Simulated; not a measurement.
B₁₄HN₁₄ (cell charge +1, with a compensating background) (cell with a defect)

```
CELL_PARAMETERS angstrom
1.25609 -6.52684 0.00000
-6.28045 2.17561 0.00000
0.00000 0.00000 -8.34316
ATOMIC_POSITIONS crystal
B 0.61066 0.52376 0.76814
B 0.32450 0.66694 0.76818
B 0.03846 0.80892 0.76863
B 0.46796 0.09519 0.76865
B 0.18166 0.23811 0.76722
B 0.89594 0.38115 0.76809
B 0.75274 0.95182 0.76810
B 0.66280 0.31918 0.23167
B 0.38556 0.47160 0.22145
B 0.09187 0.60380 0.23167
B 0.52064 0.89040 0.23576
B 0.23690 0.02544 0.22184
B 0.93944 0.17415 0.22142
B 0.80723 0.74825 0.23165
N 0.61632 0.51056 0.23078
N 0.33030 0.65222 0.23251
N 0.04509 0.79471 0.23101
N 0.47280 0.08074 0.23271
N 0.18733 0.22367 0.18566
N 0.90049 0.36594 0.23076
N 0.75881 0.93826 0.23246
N 0.65791 0.33323 0.76843
N 0.37212 0.47603 0.76987
N 0.08645 0.61893 0.76836
N 0.51503 0.90465 0.76827
N 0.22933 0.04764 0.77128
N 0.94364 0.19033 0.76975
N 0.80077 0.76177 0.76838
H 0.18761 0.22284 0.05973
```

Method: DFT PBE, scalar-relativistic, plane waves, PAW.

The density is the valence pseudo-density of a PAW calculation; it isn't the true density close to the nuclei.

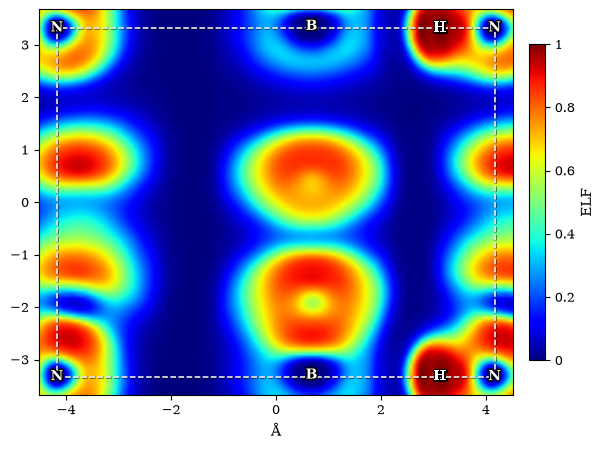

Figure 1. Electron localisation function on the (11̄0) plane of the calculation cell.

Question: Read the bonding off the picture.

Answer: Atoms in the plane: B, N and H. Atoms just off the plane (B, 0.3 Å away and N, 0.4 Å away) can leave unmarked features too. N–H (1.05 Å): the ELF climbs to about 1 towards the hydrogen, as it does in any bond to H: an ordinary covalent bond to hydrogen.

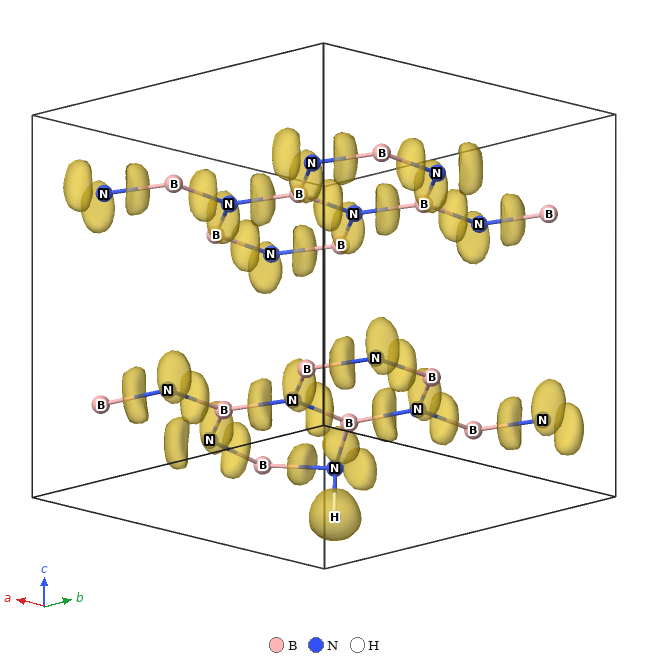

Figure 2. Isosurface of the ELF at 0.85 (yellow), seen at an oblique angle. Only the valence region is drawn (cores and ρ < 0.01 e/Å³ removed). Sticks mark near contacts.

Question: Where are the electrons localised?

Answer: At this value the surface marks out 42 regions between bonded B–N atoms (shared pairs) and one region around a hydrogen nucleus, counted in one cell of 29 atoms. Regions shared between cells count once.


 B–N (1.42 Å): the ELF peaks at about 0.95 between the atoms: a polar covalent bond.

Question: Metal or insulator at this level of theory?

Answer: It is gapped, with a Kohn–Sham gap of 3.2 eV on the k-point mesh (the band edges may lie off the mesh, which would make the gap smaller).

Time and hardware: the PBE relaxation behind this (29 atoms in its input) needed 90 s (wall time) on 4 threads of Intel Xeon at 2.7 GHz, with a peak memory of 1 GiB. The command was `dft run input.yaml --threads 4 --pin off --max-ram 10240MiB --backend cpu --events-out ev --progress --plain --runs-dir out`. The host was shared, and the program was a development build.
